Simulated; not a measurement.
## Single-point calculation, with input and output: CuSi31

System: CuSi31 (defect cell, 32 atoms in the cell).
Method: DFT PBE, scalar-relativistic, plane waves, PAW, spin-polarised.

The structure derives from a Materials Project entry. Figures and captions count atoms from 1; the log counts them from 0 in places.

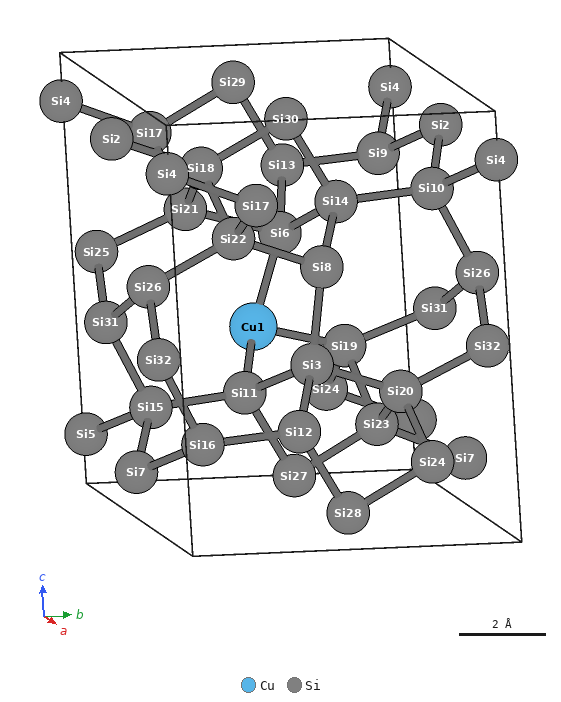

*The structure as given in the input (ball-and-stick view of the cell of the calculation, seen slightly off an axis; atoms are numbered from 1 in the order of the input).*

Near neighbours in the crystal (not all of them lie inside the picture): Cu has 4 Si at 2.30 to 2.36 Å; Si has 4 Si at 2.31 to 2.45 Å; Si has 1 Cu at 2.30 to 2.36 Å and 3 Si at 2.33 to 2.45 Å.

## Input file
```yaml
crystal:
  lattice:
    - [-1.0e-06, -7.691861, 0.0]
    - [6.1674, 1.922965, 6.288814]
    - [-7.661131, 1.922965, 6.288814]
  atoms:
    - { symbol: Cu, position: [0.2136093203, 0.4696625571, 0.3848767761] }
    - { symbol: Si, position: [0.4657883506, 0.9975235958, 0.8784495811] }
    - { symbol: Si, position: [0.7165656373, 0.4853642687, 0.3805750806] }
    - { symbol: Si, position: [0.9737968213, 1.0029134492, 0.8829814301] }
    - { symbol: Si, position: [0.033381236, -0.0020622767, 0.1201780444] }
    - { symbol: Si, position: [0.2901183908, 0.5442106081, 0.6128156774] }
    - { symbol: Si, position: [0.5253503939, -0.0082116004, 0.1153183327] }
    - { symbol: Si, position: [0.7837840036, 0.5123412624, 0.6180240419] }
    - { symbol: Si, position: [0.1617329842, 0.8962283875, 0.7641506086] }
    - { symbol: Si, position: [0.6693704013, 0.8964727127, 0.7681793323] }
    - { symbol: Si, position: [0.4033745891, 0.3726421266, 0.2663608253] }
    - { symbol: Si, position: [0.914585328, 0.372963045, 0.2623773854] }
    - { symbol: Si, position: [0.0883405174, 0.6266011, 0.7331858571] }
    - { symbol: Si, position: [0.5932082473, 0.6267411357, 0.7340290322] }
    - { symbol: Si, position: [0.3390038467, 0.1054562614, 0.2303013384] }
    - { symbol: Si, position: [0.829621755, 0.1045526666, 0.2269595579] }
    - { symbol: Si, position: [0.0209973861, 0.2515811536, 0.8093366295] }
    - { symbol: Si, position: [0.5098701536, 0.2495853158, 0.8093236122] }
    - { symbol: Si, position: [0.2643327536, 0.7272224866, 0.3406667643] }
    - { symbol: Si, position: [0.7622809697, 0.7354226023, 0.3182695712] }
    - { symbol: Si, position: [0.237023743, 0.2783068052, 0.667182921] }
    - { symbol: Si, position: [0.7381928692, 0.2639066191, 0.6844221989] }
    - { symbol: Si, position: [0.4768683223, 0.7448574568, 0.1937068264] }
    - { symbol: Si, position: [0.9904052043, 0.7478864254, 0.1929568185] }
    - { symbol: Si, position: [0.1466101003, 0.0288394699, 0.5621501402] }
    - { symbol: Si, position: [0.648513796, 0.0244333881, 0.56522065] }
    - { symbol: Si, position: [0.3937187908, 0.5105403062, 0.0681462214] }
    - { symbol: Si, position: [0.8941547304, 0.5122367716, 0.0660874657] }
    - { symbol: Si, position: [0.1063696146, 0.4871358831, 0.9329352645] }
    - { symbol: Si, position: [0.6030688786, 0.4871763429, 0.9322864391] }
    - { symbol: Si, position: [0.3545615954, 0.979859556, 0.434297355] }
    - { symbol: Si, position: [0.8518824228, 0.9792036398, 0.4314526627] }
magnetization:
  spin_polarized: true
basis:
  ecutwfc: 420
  fft_grid_basis: typed
kpoints:
  mp_grid: { grid: [2, 2, 1] }
hamiltonian:
  xc: pbe
  pseudopotentials: { kind: paw }
scf:
  occupations: { method: gaussian, width: 0.05 }
  n_extra_bands: 12
output:
  forces: true
  stress: false
  eigenvalues: true
  bader: false
  write_density: false
  volumetric_format: npy
  populations: true
  band_densities:
    - { e_range: [-0.25, 0.25] }
    - { e_range: [-1.2, 0.0] }
    - { e_range: [0.0, 1.2] }
  dos:
    e_range: [-30, 8]
    de: 0.02
    method: { smearing: { sigma: 0.03, scheme: gaussian } }
    projected: { site_lists: { Cu: [Cu], Si: [Si] } }
checkpoint:
  read: start.run
  write: ck
  compress: false
  write_wavefunctions: false
  write_every: 100000
```

Hardware: 4 threads of Arm Neoverse V2, 24 GiB of memory available, shared host.

Run as:
```bash
dft run input.yaml --threads 4 --pin off --max-ram 10240MiB --backend cpu --events-out ev --progress --plain --runs-dir out
```

## What the program printed
```
Warning: checkpoint.read: spin seed differs: saved 4a516dbbef90…, current f8881658cbcc…; the loaded state replaces the seed-built initial guess (but the starting_ns of a DFT+U solve that opens without the state's occupation matrices), so the run may converge into the producing seed's basin, or, where the symmetry group that follows from this deck's starting moments and starting_ns does not hold the saved magnetisation, lose that magnetisation at its first build. Where atoms have moved since the state was saved, this difference can also decide whether moments are moved with them. A self-consistent run of this deck without the state starts from its starting moments and, under a DFT+U term, its starting_ns
scf.n_extra_bands = 12 over 72 filled bands (N_el = 143.0): the run solves 84 bands
Engine: dft, aarch64-unknown-linux-gnu
Pseudopotentials: kind: paw
Pseudopotential: Cu, paw, valence charge 19, recommended cutoff 420 eV (normal), Cu.paw
Pseudopotential: Si, paw, valence charge 4, recommended cutoff 420 eV (normal), Si.paw
Functional definition: PBE
  parameter kappa = 0.804
  parameter beta = 0.06672455060314922
  exchange = pbe_x(kappa = kappa, mu = beta*pi^2/3)
  correlation = pbe_c(beta = beta)
Crystal: 32 atoms, lattice volume = 668.923 Å³
Basis set: ecut = 420 eV, 13067 PW (Γ), exchange–correlation on 108×128×144 points (8 copies of the dense FFT grid, shifted against one another)
Bands: 84, of which v1, the nominal top of the filled ones, is band 72 counted from 1 (71 counted from 0)
Symmetry: 1 space group operations
Space group: P1 (ITA 1), of the structure as read, at distance tolerance 8.7e-5 Å
k-points: 4
Non-local potential: Cu, projectors of the file, l = 0: 3, l = 1: 2, l = 2: 3, l = 3: 1
Non-local potential: Si, projectors of the file, l = 0: 2, l = 1: 2, l = 2: 2
PAW form: soft (Blöchl's): semilocal exchange-correlation on the pseudo side does not see the compensation charge
PAW one-centre angular grid: Cu, 590 points (default); XC on 64 Gauss nodes
PAW one-centre angular grid: Si, 110 points (default); XC on 64 Gauss nodes
Initial density: read from a saved state, or passed on in memory by an earlier SCF of this step, an earlier step, the calling program or the single point that the run made first
Stability of the state it starts from, as read at its close in the collinear treatment: not read negative (Ritz values of 1 − χ₀K, real part plus size of imaginary part, from 0.85 to 0.90, by its mixing steps under no symmetry); its run was given moments
Initial wavefunctions: pseudopotential atomic-orbital guess
Functional: x = pbe(κ = 0.804, μ = 0.2195149727645171), c = pbe(β = 0.06672455060314922)
iter 1 solved again at ethr=1.40e-7 eV; its pass at ethr=3.10e-3 eV (dr2=2.00e-4 eV) is discarded
SCF iter   1: F=—  HF=-26331.210292 eV  |F-HF|=—  |Δ(HF+E_count)|=         —  Δρ=3.57e-7 (↑3.56e-7 ↓3.57e-7)  dr2=3.49e-9  dr2_m=2.21e-11  M=-0.000 μB ∫|m|=0.000 μB  β_m=0.30  ethr=1.40e-7  ⟨swp⟩=4.0  Hψ=5406  notcnv=0
eigensolver tolerance schedule: the retry pair's looser diagonalisation over-reported the residual by 57446.65 of it (diagonalisation noise at an unbounded share of the residual, at the tolerance the schedule requests for it); recorded, not acted on — ethr = c·dr2/N_el stays at c = 1.0e-1
preconditioner: auto → Resta (q_TF=auto, 2.110 Å⁻¹)  ε∞=7.5  [insulator: Δε(μ)=0.230 eV  Ē_g=6.563 eV  σ=0.050 eV  W_gap=1.00  n_scr=108 (ndim 8)  ℏωp=16.7 eV  f_vac=0.001  D(μ)=0.06/eV (n_scr^D=0)  ε∞_Penn≈7.5]
spin=Collinear: Resta preconditioning applied to the charge; magnetization (m = ρ↑ − ρ↓) channel mixes plain (no charge-response kernel on spin).
SCF iter   2: F=—  HF=-26331.210194 eV  |F-HF|=—  |Δ(HF+E_count)|=   9.83e-5  Δρ=2.23e-7 (↑2.23e-7 ↓2.02e-7)  dr2=1.58e-9  dr2_m=1.44e-11  M=-0.000 μB ∫|m|=0.000 μB  β_m=0.33  ethr=2.44e-12  ⟨swp⟩=11.0  Hψ=3160  notcnv=0
SCF iter   3: F=-26331.210194 eV  HF=-26331.210194 eV  |F-HF|=2.91e-10  |Δ(HF+E_count)|=  2.76e-10  Δρ=1.78e-7 (↑1.54e-7 ↓1.78e-7)  dr2=8.83e-10  dr2_m=9.00e-12  M=-0.000 μB ∫|m|=0.000 μB  ethr=1.11e-12  ⟨swp⟩=1.0  Hψ=1760  notcnv=0
SCF 1 converged in 3 iterations: F = -26331.210194 eV  dr2 = 8.83e-10
  greatest PAW one-centre occupation: 1.000 electrons in one spin orbital (limit 2), on the Cu atom at site 0 (counted from 0), in its partial waves of l = 0
NSCF: frozen V_eff on 2 k-points
SCF converged after 3 iterations
Magnetization: -0.0000 μB (71.5000 up, 71.5000 down)
Absolute magnetization: 0.0000 μB (∫|ρ↑−ρ↓|, with the PAW one-centre terms)
Spin contamination: 0.0000 ħ² per cell (⟨S²⟩ above its minimum at these occupations)
Per-site moments (μB) at R_I (Å): [(-2.747995430643197e-7, 0.9472979311178347), (7.520142689048881e-9, 0.970533807224235), (3.6538403855877725e-7, 0.9650018446173263), (1.939554009303949e-8, 0.9715715436513899), (-2.047041782678142e-8, 0.9715715436513899), (-4.1031047853512393e-7, 0.9472979311178347), (-7.622006765780801e-9, 0.970533807224235), (-6.99858893919641e-8, 0.9652629600279476), (-2.0197054950643618e-8, 0.97647406097641), (-3.662286603693078e-8, 0.9776770618014634), (-4.924340262013995e-7, 0.9625899492721367), (-4.644203350677584e-7, 0.9714534308477689), (2.1442426652423457e-7, 0.9734068132375542), (2.436229914021355e-7, 0.9743759455888494), (1.192755494077551e-7, 0.9696684810347937), (1.4687156425477811e-7, 0.9736442491590601), (2.2531488910326295e-8, 0.954876193785415), (1.7062127431987364e-8, 0.9599592036350654), (-5.891236570968978e-7, 0.9629672587650018), (-6.995719246505442e-8, 0.9625034779072927), (2.5444869827126277e-7, 0.9681850171673712), (1.1849739466672339e-8, 0.9590320520275303), (2.5684117602792847e-7, 0.9548567934291787), (2.306743045974964e-7, 0.9613244349480454), (-2.1572200383977853e-8, 0.9635811328982504), (-2.329337923246382e-8, 0.959066882284005), (1.821579445415736e-7, 0.9548567934291787), (1.607336625867612e-7, 0.9613244349480454), (-2.747201901732906e-8, 0.954876193785415), (-2.3875789783062544e-9, 0.9599592036350654), (1.6127518983235568e-7, 0.9628441750133845), (-8.725725984121272e-9, 0.9625034779072927)]
Free energy (F): -26331.210194 eV
Harris-Foulkes:  -26331.210194 eV  (|F-HF|=2.91e-10)
Internal energy: -26331.210121 eV  (E = F + TS)
E sigma→0 (E₀):  -26331.210158 eV
Entropy (-TS):   -0.000073 eV (-0.002 meV/atom)
Fermi energy:    5.827830 eV
--- Per-component energies (eV) ---
  E_band       = -472.953119
  E_kinetic    = 1541.751384
  E_local      = -8631.193093  (includes V_loc(G=0)·N_el)
  E_nonlocal   = 1186.951915
  E_hartree    = 3754.304340
  E_xc         = -1795.653203
  E_vxc        = -1558.244850  (∫ρ·V_xc dr)
  E_paw        = -17554.188994  (= ΣΔE_a)
  E_vpaw       = -520.829641  (= ΣTr[D̂ρ^β])
  E_aug_tail   = 0.000488  (compensation charges beyond the density's cutoff)
  E_ewald      = -4833.182957
  E_smearing   = -0.000073  (= −TS)
  E_closure    = -0.000000  (closes the sum)
  Σ components = -26331.210194   (vs F -26331.210194, Δ=0.00e0)
--- Forces (eV/Å), atoms counted from 1 ---
  atom   1  Cu     0.00717674     0.00831934    -0.00621105
  atom   2  Si     0.00168708     0.00408931     0.00440976
  atom   3  Si     0.00336009     0.00294203    -0.00106921
  atom   4  Si    -0.00069448    -0.00337992     0.00548251
  atom   5  Si     0.00013181    -0.00053125     0.00132847
  atom   6  Si    -0.00021470    -0.00180019    -0.00203286
  atom   7  Si    -0.00320339     0.00067267    -0.00187609
  atom   8  Si    -0.00049285    -0.00058945    -0.00283811
  atom   9  Si    -0.00179058     0.00162571     0.00062217
  atom  10  Si    -0.00028589    -0.00123889     0.00512655
  atom  11  Si     0.00824841    -0.00484398     0.00427585
  atom  12  Si     0.00169003    -0.01150235     0.00641676
  atom  13  Si    -0.00169392     0.00150954    -0.00048812
  atom  14  Si     0.00091999    -0.00097501    -0.00059723
  atom  15  Si    -0.00098491    -0.00176327    -0.00031776
  atom  16  Si     0.00261110     0.00121387    -0.00044947
  atom  17  Si    -0.00036377    -0.00071014    -0.00102345
  atom  18  Si     0.00040970     0.00023056     0.00219206
  atom  19  Si    -0.00371608     0.00127945     0.00153745
  atom  20  Si    -0.00148024     0.00108681    -0.00171844
  atom  21  Si    -0.00899736     0.00115001    -0.00527290
  atom  22  Si     0.00083259     0.00274268    -0.00149249
  atom  23  Si    -0.00392451    -0.00026576    -0.00066627
  atom  24  Si    -0.00228244     0.00447201     0.00081861
  atom  25  Si     0.00477240    -0.00081292     0.00074597
  atom  26  Si     0.00142037    -0.00342148    -0.00150004
  atom  27  Si    -0.00720252    -0.00280603     0.00064896
  atom  28  Si     0.00243741     0.00273957     0.00337734
  atom  29  Si    -0.00169716    -0.00326039     0.00292509
  atom  30  Si     0.00337240     0.00234813    -0.00198479
  atom  31  Si    -0.00469572    -0.00028857    -0.00630543
  atom  32  Si     0.00465436     0.00176760    -0.00406375
  max |Σ_I F_I| component: 3.97e-6 eV/Å
--- Band table (eV; the first three rows and the last of 8) ---
  k-point 0 ↑: bands = ["-107.3743", "-64.8331", "-64.7408", "-64.6226", "-6.0528", "-5.2469", "-4.8406", "-4.1115", "-3.9414", "-3.8897", "-3.8396", "-3.6328", "-3.5998", "-3.5782", "-3.3654", "-3.1186", "-3.0928", "-2.7800", "-2.1742", "-2.0027", "-1.6540", "-1.3679", "-1.1695", "-0.7275", "-0.6854", "-0.5941", "-0.4985", "-0.3301", "-0.0416", "0.1800", "0.6783", "0.7814", "1.0909", "1.3693", "1.6031", "1.7430", "1.8536", "2.0628", "2.1276", "2.2190", "2.3213", "2.3443", "2.4343", "2.5081", "2.6467", "2.6845", "2.7822", "2.8785", "2.9987", "3.0953", "3.2139", "3.2967", "3.3296", "3.4148", "3.4470", "3.6180", "3.6384", "3.7349", "3.8061", "3.9271", "4.0226", "4.1547", "4.2852", "4.3891", "4.7631", "4.8086", "5.0358", "5.2323", "5.4462", "5.5350", "5.7131", "6.3963", "6.4604", "6.6621", "6.6900", "6.9004", "7.0329", "7.4217", "7.4346", "7.5738", "7.6370", "7.7781", "7.8724", "7.9744"]
  k-point 1 ↑: bands = ["-107.3743", "-64.8331", "-64.7408", "-64.6226", "-5.7370", "-5.6334", "-4.7814", "-4.5778", "-3.9265", "-3.9131", "-3.9084", "-3.8300", "-3.6645", "-3.3814", "-3.1500", "-2.7396", "-2.5951", "-2.5496", "-2.3220", "-1.9776", "-1.7015", "-0.9968", "-0.9415", "-0.8507", "-0.7476", "-0.6090", "-0.5258", "-0.3903", "-0.3292", "-0.1699", "-0.0684", "0.6073", "0.9012", "0.9219", "1.4614", "1.7619", "1.8460", "2.0458", "2.1191", "2.1487", "2.2730", "2.3504", "2.4109", "2.4612", "2.6326", "2.8378", "2.9140", "2.9948", "3.0705", "3.2037", "3.2582", "3.3780", "3.4570", "3.6497", "3.8130", "3.9311", "4.0303", "4.1304", "4.1672", "4.1959", "4.2545", "4.3643", "4.4056", "4.5055", "4.8379", "4.8743", "4.9782", "5.0022", "5.1077", "5.1575", "5.3186", "5.9426", "6.4171", "6.7484", "6.7997", "6.9842", "7.1631", "7.3262", "7.4235", "7.5676", "7.7128", "7.7335", "7.7976", "7.8256"]
  k-point 2 ↑: bands = ["-107.3743", "-64.8331", "-64.7408", "-64.6226", "-5.5063", "-5.4320", "-4.8674", "-4.7765", "-4.3833", "-4.2544", "-3.6099", "-3.6011", "-3.4345", "-3.3732", "-3.2744", "-3.1230", "-2.9608", "-2.7659", "-2.4301", "-2.1735", "-1.6715", "-1.5382", "-0.8304", "-0.7923", "-0.7575", "-0.2803", "0.2213", "0.3935", "0.7785", "0.8703", "1.0918", "1.2020", "1.2904", "1.3599", "1.4368", "1.7132", "1.9184", "1.9727", "2.0566", "2.1161", "2.1619", "2.2276", "2.2818", "2.3406", "2.3835", "2.4206", "2.4881", "2.7464", "2.8332", "2.8725", "2.9678", "3.0721", "3.1452", "3.1552", "3.2863", "3.3801", "3.4177", "3.4866", "3.5502", "3.6716", "3.8460", "3.9148", "4.0586", "4.1284", "4.2482", "4.4280", "4.4489", "4.6229", "4.7184", "4.7466", "5.1519", "5.3620", "6.3041", "7.2608", "7.4354", "7.7741", "7.9524", "8.0307", "8.1759", "8.2805", "8.2916", "8.4003", "8.4708", "8.5106"]
  k-point 3 ↓: bands = ["-107.3743", "-64.8331", "-64.7408", "-64.6226", "-5.3309", "-5.2970", "-4.9654", "-4.8617", "-4.4406", "-4.3993", "-4.1251", "-3.9849", "-3.5484", "-3.4066", "-3.1630", "-2.9408", "-2.4361", "-2.2744", "-1.8672", "-1.7471", "-1.6120", "-1.3781", "-0.9159", "-0.8684", "-0.8242", "-0.5034", "-0.4400", "-0.1037", "0.7673", "0.8341", "0.9637", "0.9898", "1.1044", "1.2045", "1.2633", "1.5447", "1.6687", "1.7961", "1.9122", "2.0804", "2.1030", "2.2164", "2.3015", "2.3869", "2.4623", "2.4869", "2.5310", "2.6273", "2.7005", "2.8526", "2.9433", "2.9850", "3.1237", "3.2331", "3.3670", "3.6028", "3.8949", "3.9712", "3.9954", "4.0436", "4.0806", "4.1427", "4.2647", "4.3336", "4.4851", "4.5396", "4.6041", "4.6941", "4.7477", "4.9271", "5.0523", "5.1911", "6.1262", "7.3933", "7.5011", "7.6860", "7.7407", "7.9696", "8.0869", "8.1608", "8.2647", "8.3832", "8.4181", "8.4771"]
--- Löwdin populations: 32 sites ---
  site symbol       q [e]    m [muB]
     0     Cu     18.3692    -0.0000
     1     Si      3.9583     0.0000
     2     Si      3.9482     0.0000
     3     Si      3.9628     0.0000
     4     Si      3.9597    -0.0000
     5     Si      4.0911    -0.0000
     6     Si      3.9645    -0.0000
     7     Si      3.9530    -0.0000
     8     Si      3.9470    -0.0000
     9     Si      3.9469    -0.0000
    10     Si      4.1491    -0.0000
    11     Si      4.1386    -0.0000
    12     Si      3.9436     0.0000
    13     Si      3.9511     0.0000
    14     Si      3.9397     0.0000
    15     Si      3.9415     0.0000
    16     Si      3.9623     0.0000
    17     Si      3.9577     0.0000
    18     Si      4.0547    -0.0000
    19     Si      3.9709    -0.0000
    20     Si      3.9906     0.0000
    21     Si      3.9737     0.0000
    22     Si      3.9617     0.0000
    23     Si      3.9598     0.0000
    24     Si      3.9421    -0.0000
    25     Si      3.9558    -0.0000
    26     Si      3.9481     0.0000
    27     Si      3.9541     0.0000
    28     Si      3.9446    -0.0000
    29     Si      3.9518    -0.0000
    30     Si      3.9573     0.0000
    31     Si      3.9565    -0.0000
  spilling = 0.009749 (of n_electrons = 143.000000)
--- Band densities, each state counted as filled ---
  window                                       electrons  max residual (eV)  cut levels
  e_range: [-0.25, 0.25]             0.500000 + 0.500000             3.2e-6           0
  e_range: [-1.2, 0]                 5.750000 + 5.750000             2.8e-6           0
  e_range: [0, 1.2]                  3.000000 + 3.000000             4.6e-5           0
```

## Summary

```json
{"quantity": "outcome", "value": "converged"}
{"quantity": "electrons treated", "value": "143"}
{"quantity": "free energy", "value": "−26331.2102 eV"}
{"quantity": "Fermi energy", "value": "5.828 eV"}
{"quantity": "gap on the k-point mesh", "value": "none (metallic)"}
{"quantity": "net moment of the cell", "value": "0.00 μB"}
{"quantity": "integrated absolute moment", "value": "0.00 μB"}
{"quantity": "largest force (length of the vector)", "value": "0.013 eV/Å"}
{"quantity": "wall time", "value": "53 s (CPU time 3.5 min)"}
{"quantity": "peak memory", "value": "1.9 GiB"}
```

The k-point mesh may be coarse for a cell of this size, so the results may not be converged.
